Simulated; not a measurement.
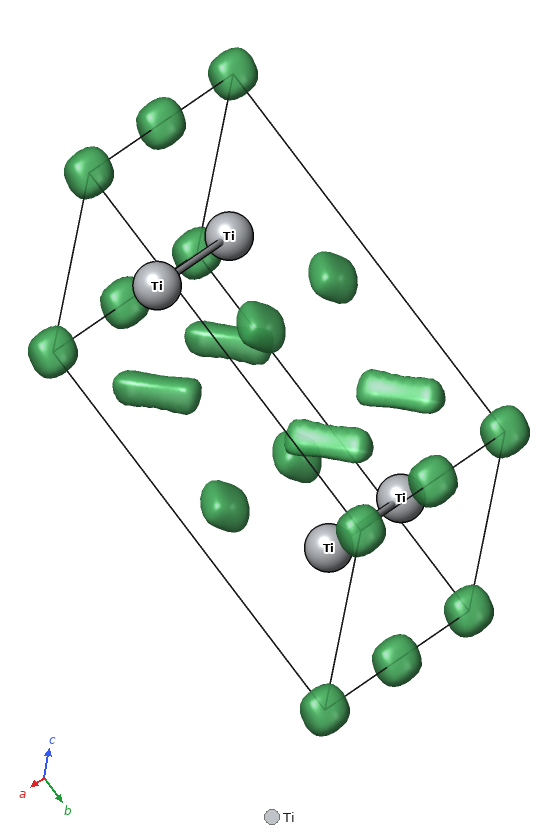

Figure. Ti. Isosurface of the electron localisation function at 0.65 (green), seen slightly off an axis. Only the valence region is drawn (cores and ρ < 0.01 e/Å³ removed). Sticks mark near contacts.

Space group C2/m; a cell that goes back to a database of computed crystals (as listed there, or changed since), not necessarily the ambient phase; computed pressure about −4 GPa in this cell; computed without spin polarisation.

Computed with DFT PBE, scalar-relativistic, plane waves, PAW.

The calculation's input:

```
crystal:
  lattice:
    - [6.1603215422, 0.0, 0.0]
    - [0.0, 7.1133266014, 0.0]
    - [-1.5400803856, -1.9391217383, 1.637844765]
  atoms:
    - { symbol: Ti, position: [0.4583333333, 0.25, 0.8333333333] }
    - { symbol: Ti, position: [0.9583333333, 0.25, 0.8333333333] }
    - { symbol: Ti, position: [0.5416666667, 0.75, 0.1666666667] }
    - { symbol: Ti, position: [0.0416666667, 0.75, 0.1666666667] }
basis:
  ecutwfc: 420
kpoints:
  mp_grid: { grid: [6, 5, 21] }
hamiltonian:
  xc: pbe
scf:
  occupations: { method: gaussian, width: 0.1 }
output:
  forces: true
  stress: true
  eigenvalues: true
  write_density: true
  write_potential: true
  elf: true
  volumetric_format: npy
relax:
  adjacent_minimum: "off"
  f_tol: 0.01
  max_steps: 50
  cell: { fix: [a, b, gamma], stress_tol: 0.1 }
```

Command:

```sh
dft run input.yaml --threads 8 --pin off --max-ram 28672MiB --backend cpu --events-out ev --progress --plain --runs-dir out
```

The fields are those of the run's last geometry, not of the input's.

Q: What do the ELF domains correspond to?

A: At this value the surface marks out eight pockets between the atoms, centred on no nucleus (multi-centre or interstitial), counted in one cell of 4 atoms. Regions shared between cells count once. There are no localised bonds or lone pairs at this value.

Values along some short contacts:
Ti–Ti (2.83 Å): the ELF is about 0.20 at the midpoint: no localised pair shows between them. Ti–Ti (2.93 Å): the ELF is about 0.20 at the midpoint; no shared electron pair shows on this line.

A run of the PBE cell relaxation behind this (4 atoms in its input) took 15 s (wall time) on 8 threads of Intel Xeon Platinum 8488C (Sapphire Rapids), with a peak memory of 0.95 GiB. The host was shared with other jobs. The program was a development build.
